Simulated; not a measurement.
```yaml
crystal:
  lattice:
    - [-4.80860, -2.77625, 4.37491]
    - [4.80860, -2.77625, 4.37491]
    - [0.00000, 5.55249, 4.37491]
  atoms:
    - { symbol: Sr, position: [0.10888, 0.10888, 0.10888] }
    - { symbol: Al, position: [0.64733, 0.64469, 0.14998] }
    - { symbol: Al, position: [0.64469, 0.14998, 0.64733] }
    - { symbol: Al, position: [0.14998, 0.64733, 0.64469] }
    - { symbol: Al, position: [0.34101, 0.34101, 0.34101] }
    - { symbol: Al, position: [0.84641, 0.84441, 0.36250] }
    - { symbol: Al, position: [0.84441, 0.36250, 0.84641] }
    - { symbol: Al, position: [0.36250, 0.84641, 0.84441] }
    - { symbol: Al, position: [0.64938, 0.64938, 0.64938] }
    - { symbol: Al, position: [0.15135, 0.14652, 0.64004] }
    - { symbol: Al, position: [0.14652, 0.64004, 0.15135] }
    - { symbol: Al, position: [0.64004, 0.15135, 0.14652] }
    - { symbol: Al, position: [0.85274, 0.85274, 0.85274] }
    - { symbol: Al, position: [0.35465, 0.35768, 0.84837] }
    - { symbol: Al, position: [0.35768, 0.84837, 0.35465] }
    - { symbol: Al, position: [0.84837, 0.35465, 0.35768] }
    - { symbol: O, position: [0.40593, 0.60028, 0.74991] }
    - { symbol: O, position: [0.91174, 0.10013, 0.76219] }
    - { symbol: O, position: [0.89637, 0.59459, 0.25225] }
    - { symbol: O, position: [0.41369, 0.09089, 0.25997] }
    - { symbol: O, position: [0.40916, 0.26088, 0.58516] }
    - { symbol: O, position: [0.90363, 0.74541, 0.60536] }
    - { symbol: O, position: [0.85213, 0.29237, 0.09781] }
    - { symbol: O, position: [0.40736, 0.75966, 0.09718] }
    - { symbol: O, position: [0.60028, 0.74991, 0.40593] }
    - { symbol: O, position: [0.09089, 0.25997, 0.41369] }
    - { symbol: O, position: [0.10013, 0.76219, 0.91174] }
    - { symbol: O, position: [0.59459, 0.25225, 0.89637] }
    - { symbol: O, position: [0.74991, 0.40593, 0.60028] }
    - { symbol: O, position: [0.25225, 0.89637, 0.59459] }
    - { symbol: O, position: [0.25997, 0.41369, 0.09089] }
    - { symbol: O, position: [0.76219, 0.91174, 0.10013] }
    - { symbol: O, position: [0.26088, 0.58516, 0.40916] }
    - { symbol: O, position: [0.75966, 0.09718, 0.40736] }
    - { symbol: O, position: [0.74541, 0.60536, 0.90363] }
    - { symbol: O, position: [0.29237, 0.09781, 0.85213] }
    - { symbol: O, position: [0.58516, 0.40916, 0.26088] }
    - { symbol: O, position: [0.09781, 0.85213, 0.29237] }
    - { symbol: O, position: [0.09718, 0.40736, 0.75966] }
    - { symbol: O, position: [0.60536, 0.90363, 0.74541] }
```

Spin-polarised.

Method: DFT PBE, scalar-relativistic, plane waves, PAW.

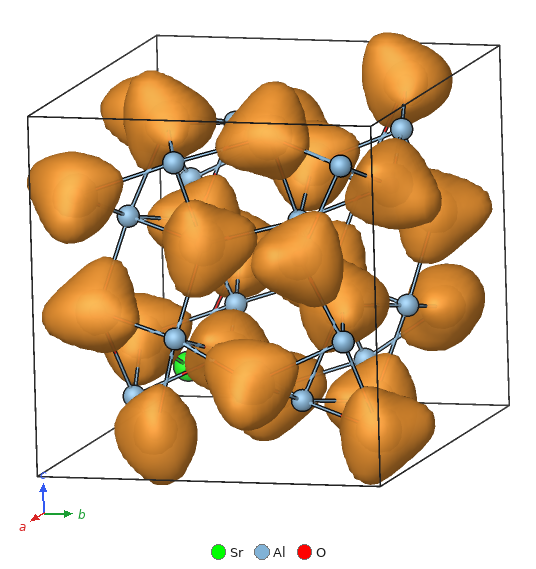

SrAl₁₅O₂₄ (cell with a defect). Isosurface of the electron localisation function at 0.75 (orange), seen slightly off an axis. Only the valence region is drawn (cores and ρ < 0.01 e/Å³ removed). Sticks mark near contacts.

Q: What do the ELF domains correspond to?

A: The ELF exceeds this value in 24 regions on O in which the atom's valence shell and bonds are merged, counted in one cell of 40 atoms. Regions shared between cells count once.

Values along the shortest contacts:
Al–O (1.80 Å): the ELF peaks at about 0.85 in the valence shell of O, 0.7 Å from its nucleus, and is about 0.80 at the midpoint. Sr–O (2.15 Å): the ELF peaks at about 0.80 in the valence shell of O, 0.6 Å from its nucleus, and drops to about 0.15 between the two atoms (no localised pair shows between them).

Q: Does the calculation give a band gap?

A: It has no gap at the Fermi level in this calculation.

The PBE relaxation behind this (40 atoms in its input) needed 47 s (wall time) on 8 threads of Arm Neoverse V2, with a peak memory of 1.2 GiB. The command was `dft run input.yaml --threads 8 --pin off --max-ram 16384MiB --backend cpu --events-out ev --progress --plain --runs-dir out`. The host was shared, and the program was a development build.
